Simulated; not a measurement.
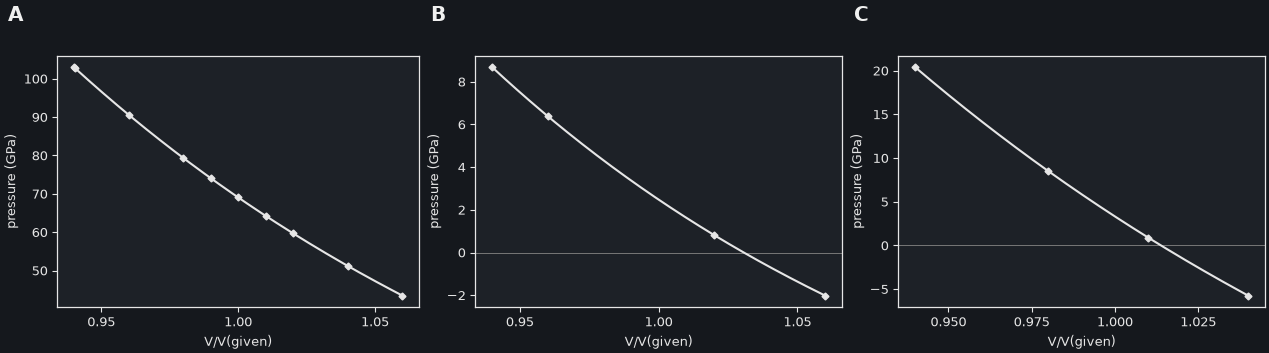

Each panel shows the pressure against V/V(given) for one of these solids: BN, P6_3/mmc (No. 194), 9.0 Å³/atom; GaN, Fm-3m (No. 225), 7.9 Å³/atom; GaP, F-43m (No. 216), 20.2 Å³/atom.

How it was computed, with an electronic-structure code: periodic Kohn-Sham DFT of a crystal at fixed atoms, scaled to the stated factor times the given cell; pressure positive in compression, energy less spherical unpolarised free atoms. Level: PBE.

**Which panel belongs to which solid?**

A is GaN (pressure from 43.5 GPa to 103.0 GPa); B is GaP (pressure from −2.0 GPa to 8.7 GPa); C is BN (pressure from −5.7 GPa to 20.4 GPa).

For BN, limits of the calculation: the atomic fractions, and in a volume scan the shape, are frozen while scaling, which makes layered, chain and framework solids too stiff.

For GaN, limits of the calculation: cell far from its zero-pressure volume; the volumes run don't bracket the minimum of the energy, so any equilibrium value is extrapolated.

Time and hardware: 18 timed runs behind this (inputs of 2 to 4 atoms) needed 1.7 to 27 s of wall time each (median 14 s), on one thread of Intel Xeon Platinum 8175M (Skylake/Cascade Lake) or Intel Xeon Platinum 8488C (Sapphire Rapids). The hosts were shared, so the times are rough. The program was a development build.
